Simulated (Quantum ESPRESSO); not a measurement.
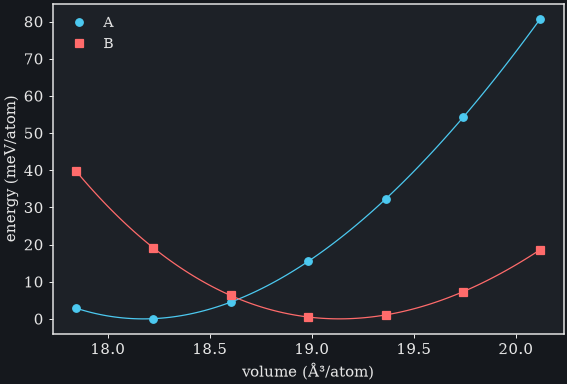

The picture above shows the energy against volume, with one curve for each functional, for MoS₂ (space group P-3m1). The labels are replaced by letters. In alphabetical order the cases are: LDA; PBE.

Computed with Quantum ESPRESSO 7.5: plane-wave DFT, no spin polarisation; energies at scaled volumes of the given cell, shape and fractions fixed, counted from the fit's minimum, third-order Birch-Murnaghan fit. All runs: no spin polarisation.

```tsv
setting	value
k mesh	9×9×4
occupations	Fermi–Dirac
smearing width	0.05 eV
```

Question: Which letter stands for which functional?

Answer: A: LDA; B: PBE.

Limits of the calculation: the atomic fractions, and in a volume scan the shape, are frozen while scaling, which makes layered, chain and framework solids too stiff.

Run times: 16 timed runs behind this (inputs of 3 atoms) took 48 s to 6.8 min of wall time each (median 52 s), on one thread of Arm Neoverse V1 or Intel Xeon at 2.7 GHz. The hosts were shared with other jobs, which can slow a run.
